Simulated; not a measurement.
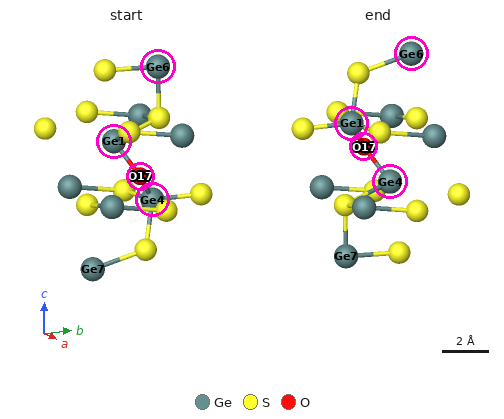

The two relaxed end points of a path for a defect cell of composition Ge8S8O (17 atoms in the cell). The picture is a ball-and-stick view of the atoms within 4.6 Å of the middle of the path, seen slightly off an axis. The atoms that move most are ringed. Bonds to atoms that aren't drawn are left out.

Theory: DFT PBE, scalar-relativistic, plane waves, PAW.

The input:
```yaml
crystal:
  lattice:
    - [0.0, -3.6648200634, -4.458243744]
    - [0.0, -3.6648200634, 4.458243744]
    - [-10.7854111416, 0.0, 0.0]
  atoms:
    - { symbol: Ge, position: [0.2296339945, 0.6518922492, 0.0858347967] }
    - { symbol: Ge, position: [0.7494086715, 0.057462601, 0.1343691785] }
    - { symbol: Ge, position: [0.8107919599, 0.4200452779, 0.8731942187] }
    - { symbol: Ge, position: [0.2692800433, 0.974279903, 0.8343653344] }
    - { symbol: Ge, position: [0.6885945441, 0.553324505, 0.3778284989] }
    - { symbol: Ge, position: [0.2111883189, 0.0452194689, 0.3748722183] }
    - { symbol: Ge, position: [0.2610003608, 0.4540924561, 0.5693950951] }
    - { symbol: Ge, position: [0.799853585, 0.9541922377, 0.6099837858] }
    - { symbol: S, position: [0.1205621553, 0.612230512, 0.3710878536] }
    - { symbol: S, position: [0.6485473513, 0.1242328796, 0.3593748775] }
    - { symbol: S, position: [0.8531563058, 0.3737457117, 0.6472977151] }
    - { symbol: S, position: [0.3713591958, 0.8775256693, 0.6402899987] }
    - { symbol: S, position: [0.1697741668, 0.0694945659, 0.159111631] }
    - { symbol: S, position: [0.6361025737, 0.635313259, 0.1581377553] }
    - { symbol: S, position: [0.8710166657, 0.8736874256, 0.8434415132] }
    - { symbol: S, position: [0.3794378447, 0.3617011052, 0.8489676064] }
    - { symbol: O, position: [0.3944760059, 0.8200271953, 0.9482290218] }
basis:
  ecutwfc: 420
  xc_grid: 2
kpoints:
  mp_grid: { grid: [3, 3, 2], shift: [0.0, 0.0, 0.5] }
hamiltonian:
  xc: pbe
scf:
  occupations: { method: gaussian, width: 0.02 }
output:
  forces: true
neb:
  images: 5
  f_tol: 0.05
  max_iterations: 70
  order_check: false
  final_atoms:
    - { symbol: Ge, position: [0.2307199567, 0.525720097, 0.1656346656] }
    - { symbol: Ge, position: [0.6892080401, 0.0799547221, 0.1268057813] }
    - { symbol: Ge, position: [0.7505913285, 0.442537399, 0.8656308215] }
    - { symbol: Ge, position: [0.2703660055, 0.8481077508, 0.9141652033] }
    - { symbol: Ge, position: [0.700146415, 0.5458077623, 0.3900162142] }
    - { symbol: Ge, position: [0.2389996392, 0.0459075439, 0.4306049049] }
    - { symbol: Ge, position: [0.2888116811, 0.4547805311, 0.6251277817] }
    - { symbol: Ge, position: [0.8114054559, 0.946675495, 0.6221715011] }
    - { symbol: S, position: [0.1286408042, 0.6224743307, 0.3597100013] }
    - { symbol: S, position: [0.6468436942, 0.1262542883, 0.3527022849] }
    - { symbol: S, position: [0.8514526487, 0.3757671204, 0.6406251225] }
    - { symbol: S, position: [0.3794378447, 0.887769488, 0.6289121464] }
    - { symbol: S, position: [0.1205621553, 0.1382988948, 0.1510323936] }
    - { symbol: S, position: [0.6289833343, 0.6263125744, 0.1565584868] }
    - { symbol: S, position: [0.8638974263, 0.864686741, 0.8418622447] }
    - { symbol: S, position: [0.3302258332, 0.4305054341, 0.840888369] }
    - { symbol: O, position: [0.1055239941, 0.6799728047, 1.0517709782] }
```

Launched with:
```bash
dft run input.yaml --threads 4 --pin off --max-ram 8192MiB --backend cpu --events-out ev --progress --plain --runs-dir out
```

Predict the minimum-energy path and its barrier.

Answer. The barrier is about 0.95 eV in both directions, with image 3 at the top; the ends have the same energy. The O atom travels furthest, 2.04 Å from end to end, roughly along [−3 −1 1], on a path that bends up to 0.09 Å away from the straight line. It doesn't move alone: Ge (1.13 Å), Ge (1.13 Å) move with it. The band is converged.

Energies of the converged images:

```
image  path (Å)  E (eV)
    0      0.00   0.000
    1      0.59   0.147
    2      1.18   0.479
    3      1.77   0.951
    4      2.36   0.479
    5      2.95   0.147
    6      3.54   0.000
```

The geometry at the top of the path:

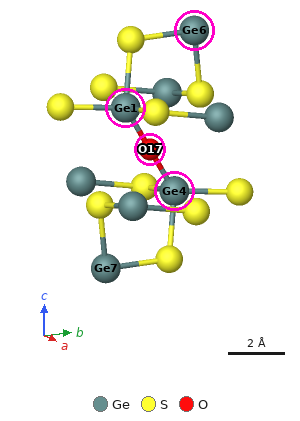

Limits of the set-up: the periodic images lie only 5.8 Å apart, so the values are limited by the cell's size.

The run took 2.3 min on 4 threads of AMD EPYC 9R45 (Zen 5) (shared host), peak memory 2.3 GiB.
